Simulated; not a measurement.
Tl2S. A set of calculations on one system.

Space group P-3m1; the calculation finds a residual pressure of about 4 GPa at this fixed cell. No gap opens at this level; semilocal functionals can close small gaps.

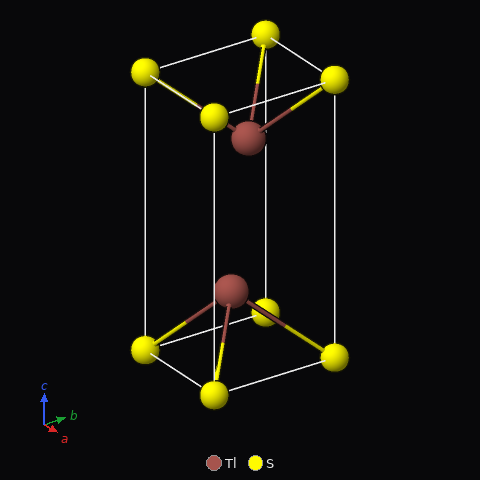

The conventional cell.

```yaml
crystal:
  lattice:
    - [4.05000, 0.00000, 0.00000]
    - [-2.02500, 3.50740, 0.00000]
    - [0.00000, 0.00000, 6.06333]
  atoms:
    - { symbol: Tl, position: [0.33333, 0.66667, 0.72580] }
    - { symbol: Tl, position: [0.66667, 0.33333, 0.27420] }
    - { symbol: S, position: [0.00000, 0.00000, 0.00000] }
```

Method: DFT PBE, scalar-relativistic, plane waves, PAW.

Core electrons are frozen (PAW), so the maps are meaningful between the atoms, not at the nuclei.

### 1. Bonding charge

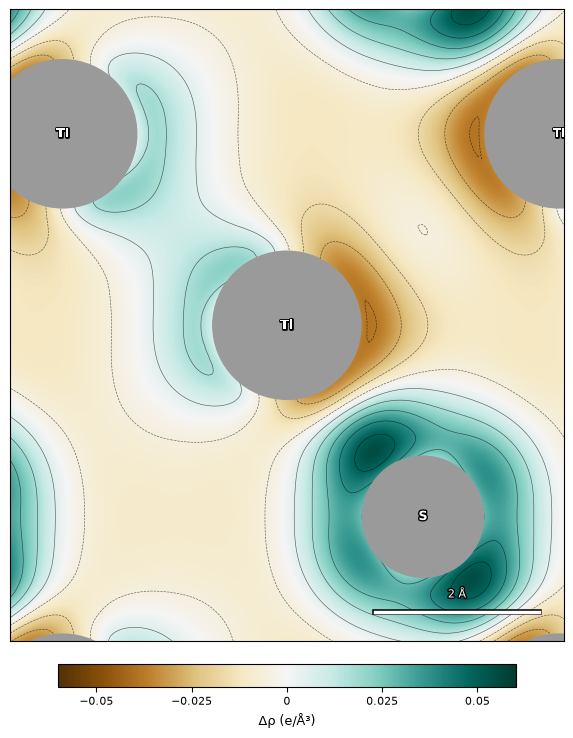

Bonding charge density, ρ(crystal) − Σ ρ(neutral atoms): a map on the (110) plane of the conventional cell, with grey discs over the atomic cores. Cores are masked to 0.9 Å (Tl) and 0.7 Å (S).

Question: Where does charge go when the atoms form this crystal?

Answer: S–Tl (2.87 Å): Δρ is +0.03 e/Å³ at the midpoint. Over the whole cell, outside the masked cores, the largest gain, 0.05 e/Å³, lies 1.0 Å from a sulfur nucleus, and the largest loss, 0.04 e/Å³, lies 1.1 Å from a thallium nucleus. In all about 0.18 e an atom is rearranged against the free atoms. Bader charges: Tl +0.44 and S −0.89 e.

### 2. States by energy

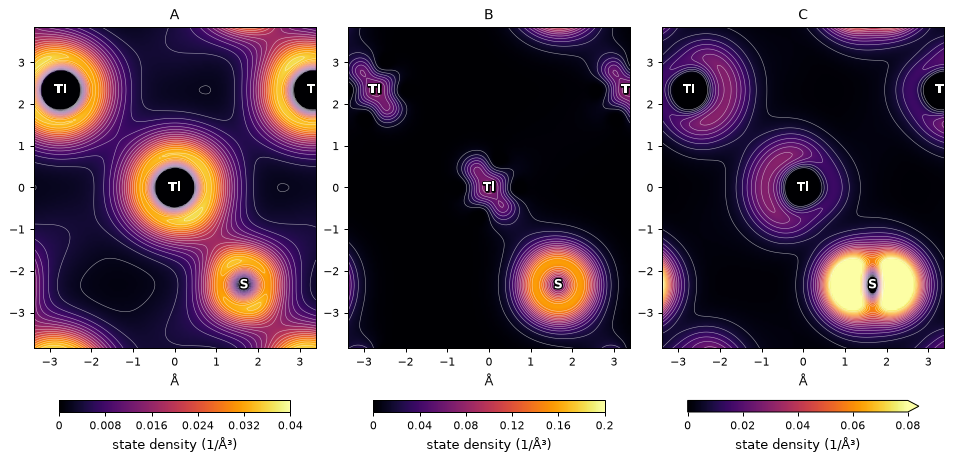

Tl2S: densities of the states in three energy windows, on the (110) plane of the conventional cell.

Question: The windows, about the Fermi level, are −13.29 to −12.94 eV, −8.0 to −5.3 eV and −1.2 to 0.0 eV. Which panel shows which?

Answer: Panel A: −8.0 to −5.3 eV, the lower third of the occupied valence band, mainly Tl 6s (60 %), S 3p (25 %) and Tl 6p (10 %).
Panel B: −13.29 to −12.94 eV, a separate group of bands (semicore or deep states), mainly S 3s (60 %), Tl 5d (20 %) and Tl 6p (15 %).
Panel C: −1.2 to 0.0 eV, the filled states just under the Fermi level, mainly S 3p (50 %), Tl 6s (30 %) and Tl 6p (20 %).
The characters are Löwdin shares on a minimal set of atomic orbitals.

### 3. Taking out a sublattice

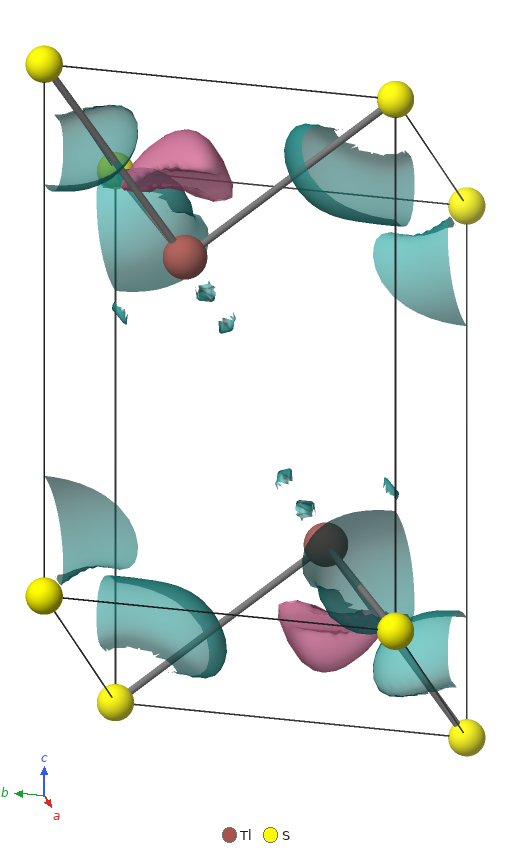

Density of the crystal less the densities of its Tl sublattice and of the rest (S), each computed alone with the atoms in place (the rest with spin, the Tl sublattice without): teal surfaces at +0.03 and pink ones at −0.03 e/Å³, in the conventional cell seen at an oblique angle (the regions close to the nuclei are left out). Cores are masked to 0.9 Å (Tl) and 0.7 Å (S).

Question: Which way does charge flow, and where does it go?

Answer: Over the whole cell, outside the masked cores, the largest gain lies at the edge of the masked core of S, and the largest loss, 0.04 e/Å³, lies 1.1 Å from a thallium nucleus.
- About 0.3 e is rearranged for each Tl atom.
- By Bader's partition Tl carries +0.44 e, so it gives electrons to the rest.

Question: What is E(crystal) − E(Tl sublattice) − E(rest) for each Tl atom?

Answer: E(crystal) − E(Tl sublattice) − E(rest) is −2.0 eV for each Tl atom (negative: bound). The references are the frozen sublattices, not the elements, so this isn't a formation energy. A moment in a sublattice run without spin would make it less negative.

### 4. Change of volume

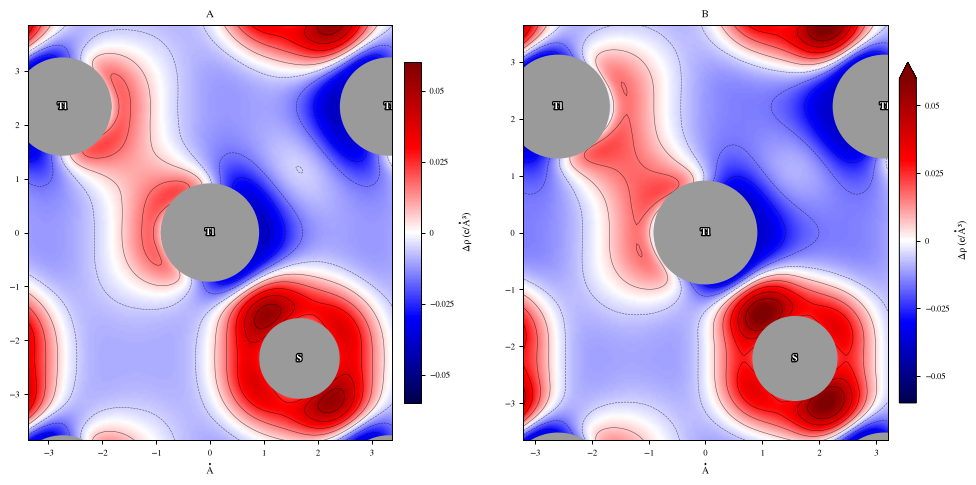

Tl2S: deformation density on the (110) plane of the conventional cell at two volumes, with the same fractional coordinates and one colour scale. Grey discs cover the cores.

Question: Which panel is the larger cell, by how much, and what changes?

Answer: A is the larger cell: B has 85 % of the volume of A. From A to B, S–Tl goes from 2.87 to 2.72 Å, and Δρ at its midpoint from +0.026 to +0.032 e/Å³. The pressure is 4 GPa in A and 13 GPa in B. Bader charges in A: Tl +0.44 and S −0.89 e; in B: Tl +0.41 and S −0.81 e. The rearranged charge is 0.18 e an atom in A and 0.17 e in B. The scaled cell isn't relaxed: forces reach 1.2 eV/Å.

### 5. Putting it together

Charge passes from Tl (Pauling electronegativity 1.62) to S (2.58), the direction that the scale predicts; the Bader charges fall short of whole formal charges, as they usually do. The two pressures give a mean stiffness −ΔP/Δln V of about 57 GPa over this range, with the atoms held at their fractional positions.

Timing: 5 timed runs behind this took 12 to 38 s of wall time each (median 20 s), on one thread of Arm Neoverse N1. Launch command: `dft run input.yaml --threads 1 --pin off --max-ram 2560MiB --backend cpu --events-out ev --progress --plain --runs-dir out`. The hosts were shared, and the program was a development build.
